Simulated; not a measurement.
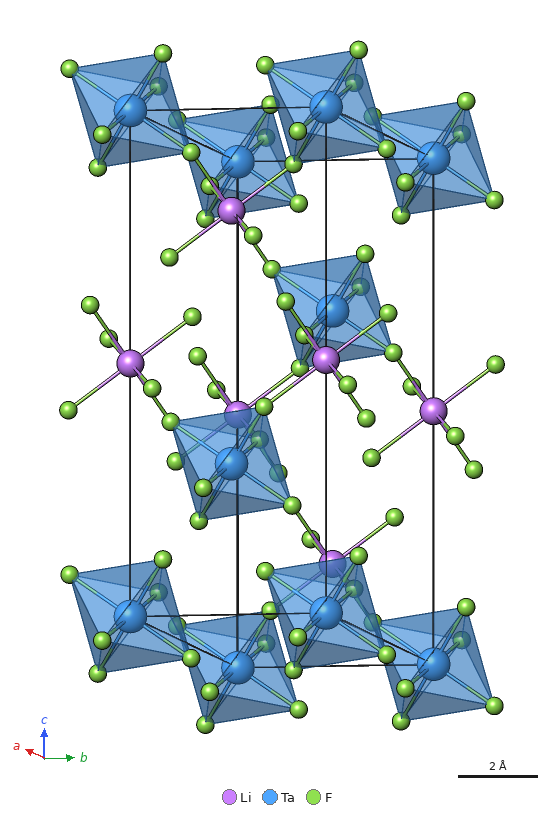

The crystal in a polyhedral representation, seen from a general direction. One conventional unit cell is outlined, and atoms on its boundary appear in each equivalent place. Some neighbours outside the box are added.

LiTaF$_{6}$, space group R-3 (No. 148), a = 5.01 Å, b = 5.01 Å, c = 13.62 Å, α = 90.00°, β = 90.00°, γ = 120.00°.

Electronic-structure method: unnamed code, DFT, r2SCAN+rVV10, plane waves, PAW. Parameters: cutoff 500 eV, k-points about 0.19 Å⁻¹ apart, Fermi-Dirac smearing of 0.03 eV, no spin polarisation.

What is the electronic character?

Answer. An insulator at this level, with a gap of 7.11 eV, indirect; the smallest direct gap is 7.16 eV.

What pressure does the calculation give for this cell?

Answer. The computed pressure is 0.0 GPa, close to zero.

Source of the structure: a structure listed in the Materials Project. Earlier steps of the study may have refined or changed the cell and positions. It went into a calculation with the program.

The r2SCAN+rVV10 single point behind this (8 atoms in its input) needed 14 s (wall time) on 4 threads of Arm Neoverse V1, with a peak memory of 1 GiB. The host was shared, so the time is rough. The program was a development build.
